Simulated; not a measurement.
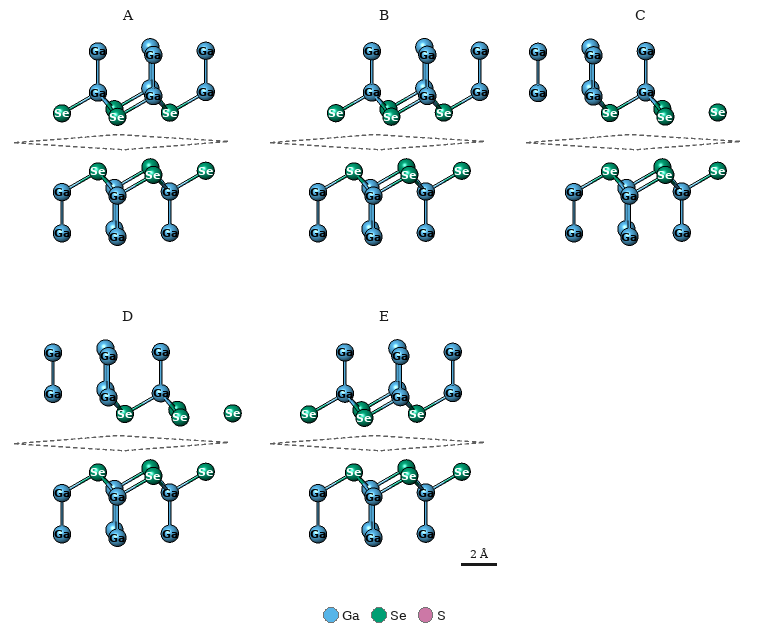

A scan of crystalline Ga$_{2}$SeS (P-3m1) along one coordinate. Style: ball-and-stick. Shown: the layers on both sides of the dashed plane, from the side, nearly along that plane.

The calculation used DFT PBEsol, scalar-relativistic, plane waves, PAW. Set-up: plane-wave cutoff 420 eV; k-point mesh 8 × 8 × 2; occupations gaussian; smearing width 0.05 eV; no spin polarisation. Energies (free energies at the smearing named) are counted from the relaxed crystal.

### Which coordinate changes from frame to frame?

The crystal above a cut along the (0 0 1) plane of the conventional cell (between a plane of Se below and one of Se above, 3.45 Å apart) is slid rigidly by fractions of an in-plane lattice vector 6.34 Å long (a generalised stacking fault). In the frames the slip is 0.00 (A), 0.167 (B), 0.333 (C), 0.583 (D), 0.917 (E). One cut stands in each cell, which starts 16.2 Å high; nothing is relaxed, and the dashed outline marks the cut. Their energies are 0.0 mJ/m², 41.6 mJ/m², 100.0 mJ/m², 14.8 mJ/m², 5.3 mJ/m².

Run times: 12 of the runs behind this (PBEsol single point; inputs of 8 atoms) took 5.8 to 17 s of wall time each (median 12 s), on 2 threads of Arm Neoverse V1. Launch command: `dft run input.yaml --threads 2 --pin off --max-ram 5120MiB --backend cpu --events-out ev --progress --plain --runs-dir out`. The hosts were shared, and the program was a development build.
